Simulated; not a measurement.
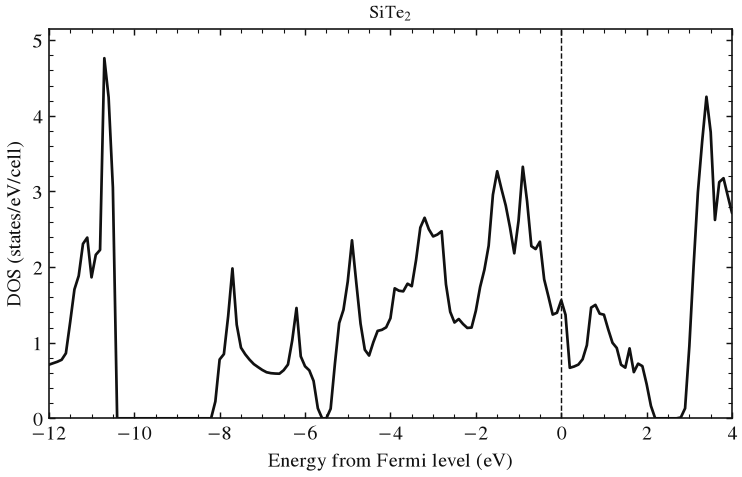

Density of states. Energies are counted from the Fermi level.

Structure: CdI2-type SiTe2, space group P-3m1, 3 atoms in the cell; a = 3.800 Å, c = 7.079 Å (hexagonal axes).

Computed with an electronic-structure code: RPBE with D3(BJ) dispersion, built-in PAW, no spin polarisation, no spin-orbit coupling, 8×8×4 k mesh in the self-consistent step, 420 eV cutoff, Methfessel-Paxton smearing of 0.15 eV.

### Metal or insulator, and how many states lie at the Fermi level?

It is a metal. The density of states is about 1.5 per eV and cell at the Fermi level (mean within 0.1 eV) and changes fast nearby: within 0.3 eV it runs from 0.67 to 1.6 per eV and cell.

The density of states comes from the program's own step for it, whose mesh and broadening can differ from those of the self-consistent step. Spin-orbit coupling is left out, which matters for Te. The PAW data sets were made with another functional. The cell is at −11 GPa in this functional. The cell comes from a database of computed structures, and whether it is the stable form of this composition wasn't checked.

The run behind this (3 atoms in its input) needed 4.7 s of wall time on 2 threads of Arm Neoverse V1, with a peak memory of 0.4 GiB. Launch command: `dft run input.yaml --threads 2 --pin off --max-ram 5120MiB --backend cpu --events-out ev --progress --plain --runs-dir out`. The host was shared with other jobs. The program was a development build.
